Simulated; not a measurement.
## What a change does: single-point calculation on HfO$_{2}$

System: HfO$_{2}$ (3 atoms in the cell).
Method of run 1: DFT PBE, scalar-relativistic, plane waves, PAW, no spin polarisation.

The structure derives from an entry of the Crystallography Open Database. Text and figures count atoms from 1; the logs count them from 0 in places.

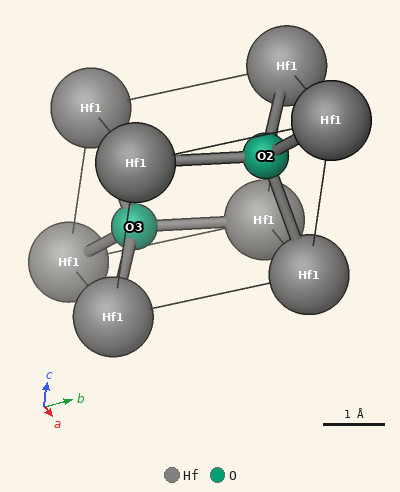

Fig. 1: The input geometry (ball-and-stick view of the reduced cell, seen slightly off an axis; atoms are numbered from 1 in the order of the input). Near neighbours in the crystal (not all of them lie inside the picture): Hf has 8 O at 2.20 to 2.21 Å; O has 4 Hf at 2.20 to 2.21 Å.

### The input, run 1
```yaml
crystal:
  lattice:
    - [0.0, 2.555177775, 2.555177775]
    - [2.5488057606, 0.0063720144, 2.5488057606]
    - [2.5488057606, 2.5488057606, 0.0063720144]
  atoms:
    - { symbol: Hf, position: [0.0, 0.0, 0.0] }
    - { symbol: O, position: [0.25, 0.25, 0.25] }
    - { symbol: O, position: [0.75, 0.75, 0.75] }
basis:
  ecutwfc: 420
kpoints:
  mp_grid: { grid: [8, 8, 8] }
hamiltonian:
  xc: pbe
scf:
  occupations: { method: gaussian, width: 0.05 }
output:
  forces: true
  stress: true
  eigenvalues: true
```

Command:
```bash
dft run input.yaml --threads 1 --pin off --max-ram 2560MiB --backend cpu --events-out ev --progress --plain --runs-dir out
```

Hardware: 1 thread of Intel Xeon @ 2.50GHz (Skylake/Cascade Lake), 32 GiB of memory available, shared host.

### Output, shortened to warnings, some set-up lines, iterations and results (run 1)
```
Basis set: ecut = 420 eV, 645 PW (Γ), exchange–correlation on 50×50×50 points (8 copies of the dense FFT grid, shifted against one another)
Symmetry: 8 space group operations
k-points: 95 of 512
Initial density: superposition of atomic densities (neutral atoms: chi_scale 0, normalization atom), corrected by the library's trained network
[...]
SCF iter   1: F=—  HF=-16861.408839 eV  |F-HF|=—  |Δ(HF+E_count)|=         —  Δρ=2.42e-3  dr2=1.39e-3  ethr=1.77e-3  ⟨swp⟩=4.5  Hψ=8001  notcnv=0
SCF iter   2: F=—  HF=-16861.409813 eV  |F-HF|=—  |Δ(HF+E_count)|=   9.74e-4  Δρ=1.82e-3  dr2=7.81e-4  ethr=3.65e-6  ⟨swp⟩=2.0  Hψ=4550  notcnv=0
SCF iter   3: F=—  HF=-16861.409720 eV  |F-HF|=—  |Δ(HF+E_count)|=   9.32e-5  Δρ=6.88e-4  dr2=5.97e-5  ethr=2.06e-6  ⟨swp⟩=2.0  Hψ=3208  notcnv=0
SCF iter   4: F=—  HF=-16861.410001 eV  |F-HF|=—  |Δ(HF+E_count)|=   2.81e-4  Δρ=1.13e-4  dr2=3.50e-6  ethr=1.57e-7  ⟨swp⟩=2.0  Hψ=3881  notcnv=0
SCF iter   5: F=—  HF=-16861.410001 eV  |F-HF|=—  |Δ(HF+E_count)|=   6.74e-7  Δρ=5.58e-5  dr2=6.90e-7  ethr=9.21e-9  ⟨swp⟩=2.0  Hψ=3342  notcnv=0
SCF iter   6: F=—  HF=-16861.410001 eV  |F-HF|=—  |Δ(HF+E_count)|=   1.08e-7  Δρ=2.40e-5  dr2=1.02e-7  ethr=1.82e-9  ⟨swp⟩=2.9  Hψ=4059  notcnv=0
SCF iter   7: F=-16861.410001 eV  HF=-16861.410001 eV  |F-HF|=8.04e-9  |Δ(HF+E_count)|=   2.18e-9  Δρ=6.92e-6  dr2=1.26e-8  ethr=2.63e-10  ⟨swp⟩=4.4  Hψ=8256  notcnv=0
SCF 1 converged in 7 iterations: F = -16861.410001 eV  dr2 = 1.26e-8
SCF converged after 7 iterations
Free energy (F): -16861.410001 eV
Harris-Foulkes:  -16861.410001 eV  (|F-HF|=8.04e-9)
Internal energy: -16861.410001 eV  (E = F + TS)
E sigma→0 (E₀):  -16861.410001 eV
Fermi energy:    17.602198 eV
--- Per-component energies (eV) ---
  E_band       = 40.215455
  E_kinetic    = 770.767007
  E_local      = -5782.515047  (includes V_loc(G=0)·N_el)
  E_nonlocal   = -1147.450341
  E_hartree    = 2649.113542
  E_xc         = -447.581169
  E_vxc        = -454.596145  (∫ρ·V_xc dr)
  E_paw        = -7242.406528  (= ΣΔE_a)
  E_vpaw       = 1355.785077  (= ΣTr[D̂ρ^β])
  E_aug_tail   = 0.005008  (compensation charges beyond the density's cutoff)
  E_ewald      = -5661.342472
  E_smearing   = -0.000000  (= −TS)
  E_closure    = -0.000000  (closes the sum)
  Σ components = -16861.410001   (vs F -16861.410001, Δ=0.00e0)
--- Forces (eV/Å), atoms counted from 1 ---
  atom   1  Hf     0.00000000     0.00000000     0.00000000
  atom   2  O     -0.03353511     0.00000000     0.00000000
  atom   3  O      0.03353511    -0.00000000    -0.00000000
  max |Σ_I F_I| component: 2.17e-19 eV/Å
--- Stress (GPa, compression-positive) ---
        0.003320      -0.000000      -0.000000
       -0.000000       0.004201      -0.440041
       -0.000000      -0.440041       0.004201
  P = ⅓ Tr σ = 0.0039 GPa (0.039 kbar)
```

The input of run 2 differs as follows (lines with − go, lines with + come):
```diff
-  mp_grid: { grid: [8, 8, 8] }
+  mp_grid: { grid: [12, 12, 12] }
+  hubbard: { sites: [{ species: Hf, l: d, u_eff: 6.0 }], double_counting: fll }
+  convergence: { dr2_threshold: 1.0e-08 }
```

What does this change do to the results?

The total energies belong to different models, so their difference says nothing on which is more stable or more accurate. The gap on the mesh goes from 3.75 to 4.87 eV. The pressure goes from 0.00 to 9.21 GPa. The SCF takes 9 iterations against 7. The irreducible k-points go from 95 to 280. On the same kind of shared host run 2 took about 6.5 times as long. The two runs start from different initial densities, which also moves the count.

### Output, shortened to warnings, some set-up lines, iterations and results (run 2)
```
Warning: output.stress: scf.convergence.dr2_threshold = 1e-8 eV is looser than the 3e-10 eV advised for a printed stress (1e-10 eV for each atom of the cell: 3). What an SCF threshold leaves in a stress goes as its square root, and in the free energy as the threshold itself, and one threshold admits the most on a small cell: of the crystals measured, under no hybrid functional and no lock of the …
Basis set: ecut = 420 eV, 645 PW (Γ), exchange–correlation on 50×50×50 points (8 copies of the dense FFT grid, shifted against one another)
Symmetry: 8 space group operations
k-points: 280 of 1728
Initial density: superposition of atomic densities (chi_scale 0.1, normalization cell, long waves kept (reshape's long-wave potential 0.00 eV rms))
[...]
SCF iter   1: F=—  HF=-16856.928339 eV  |F-HF|=—  |Δ(HF+E_count)|=         —  Δρ=7.62e-2  dr2=1.40e0  ethr=3.10e-3  ⟨swp⟩=4.5  Hψ=23671  notcnv=0
SCF iter   2: F=—  HF=-16856.695930 eV  |F-HF|=—  |Δ(HF+E_count)|=   2.32e-1  Δρ=3.55e-2  dr2=1.72e-1  ethr=3.10e-3  ⟨swp⟩=2.0  Hψ=15120  notcnv=0
SCF iter   3: F=—  HF=-16856.743916 eV  |F-HF|=—  |Δ(HF+E_count)|=   4.80e-2  Δρ=1.24e-2  dr2=4.33e-2  ethr=4.54e-4  ⟨swp⟩=2.0  Hψ=11200  notcnv=0
SCF iter   4: F=—  HF=-16856.747288 eV  |F-HF|=—  |Δ(HF+E_count)|=   3.37e-3  Δρ=3.93e-3  dr2=1.90e-3  ethr=1.14e-4  ⟨swp⟩=2.0  Hψ=12880  notcnv=0
SCF iter   5: F=—  HF=-16856.749803 eV  |F-HF|=—  |Δ(HF+E_count)|=   2.51e-3  Δρ=3.37e-3  dr2=3.21e-3  ethr=4.99e-6  ⟨swp⟩=2.0  Hψ=12789  notcnv=0
SCF iter   6: F=—  HF=-16856.748643 eV  |F-HF|=—  |Δ(HF+E_count)|=   1.16e-3  Δρ=2.69e-4  dr2=2.09e-5  ethr=4.99e-6  ⟨swp⟩=2.0  Hψ=11688  notcnv=0
SCF iter   7: F=—  HF=-16856.748639 eV  |F-HF|=—  |Δ(HF+E_count)|=   3.72e-6  Δρ=7.20e-5  dr2=1.05e-6  ethr=5.51e-8  ⟨swp⟩=2.3  Hψ=11354  notcnv=0
SCF iter   8: F=—  HF=-16856.748640 eV  |F-HF|=—  |Δ(HF+E_count)|=   5.22e-7  Δρ=7.17e-6  dr2=6.53e-9  ethr=2.63e-11  ⟨swp⟩=4.2  Hψ=33259  notcnv=0
SCF iter   9: F=-16856.748640 eV  HF=-16856.748640 eV  |F-HF|=2.91e-11  |Δ(HF+E_count)|=   8.88e-9  Δρ=6.10e-7  dr2=1.41e-10  ethr=1.72e-11  ⟨swp⟩=2.8  Hψ=26108  notcnv=0
SCF 1 converged in 9 iterations: F = -16856.748640 eV  dr2 = 1.41e-10
SCF converged after 9 iterations
Free energy (F): -16856.748640 eV
Harris-Foulkes:  -16856.748640 eV  (|F-HF|=2.91e-11)
Internal energy: -16856.748640 eV  (E = F + TS)
E sigma→0 (E₀):  -16856.748640 eV
Fermi energy:    18.685179 eV
--- Per-component energies (eV) ---
  E_band       = 39.477030
  E_kinetic    = 772.154648
  E_local      = -5778.969686  (includes V_loc(G=0)·N_el)
  E_nonlocal   = -1147.004134
  E_hartree    = 2645.060725
  E_xc         = -448.181951
  E_vxc        = -455.256979  (∫ρ·V_xc dr)
  E_hubbard    = 4.399847  (on-site DFT+U / exact-exchange correction)
  E_vhub       = 3.230288  (the Hubbard potential's part of the band-sum identity)
  E_paw        = -7242.870681  (= ΣΔE_a)
  E_vpaw       = 1355.196890  (= ΣTr[D̂ρ^β])
  E_aug_tail   = 0.005065  (compensation charges beyond the density's cutoff)
  E_ewald      = -5661.342472
  E_smearing   = -0.000000  (= −TS)
  E_closure    = 0.000000  (closes the sum)
  Σ components = -16856.748640   (vs F -16856.748640, Δ=0.00e0)
--- Forces (eV/Å), atoms counted from 1 ---
  atom   1  Hf     0.00000000     0.00000000     0.00000000
  atom   2  O     -0.03753995     0.00000000    -0.00000000
  atom   3  O      0.03753995    -0.00000000     0.00000000
  max |Σ_I F_I| component: 3.47e-18 eV/Å
--- Stress (GPa, compression-positive) ---
        9.205365       0.000000      -0.000000
       -0.000000       9.206871      -0.563086
       -0.000000      -0.563086       9.206871
  P = ⅓ Tr σ = 9.2064 GPa (92.064 kbar)
Occupation matrices written to [file]
```

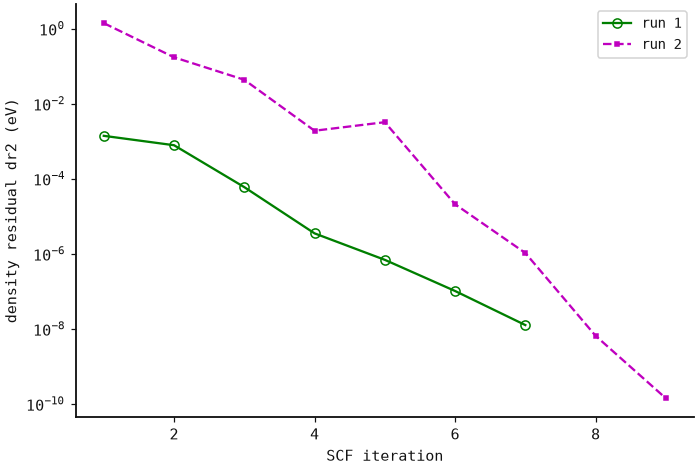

Fig. 2: Convergence of the two runs: density residual dr2 against the SCF iteration. Run 1 takes 7 iterations in all, and run 2 takes 9.

### The two runs side by side

```tsv
quantity	run 1	run 2
outcome	converged	converged
free energy per atom (eV)	−5620.4700	−5618.9162
gap on the mesh (eV)	3.75	4.87
pressure (GPa)	0.00	9.21
largest force (eV/Å)	0.034	0.038
SCF iterations	7	9
irreducible k-points	95	280
plane waves at Γ	645	645
wall time (shared host)	3.8 s	25 s
```

For both runs: Spin–orbit coupling is left out, which matters for Hf. For run 2: Warnings: the SCF threshold is looser than advised for the printed stress. The cell is under a pressure of 9.2 GPa at this level, so it is not at its volume of zero pressure.
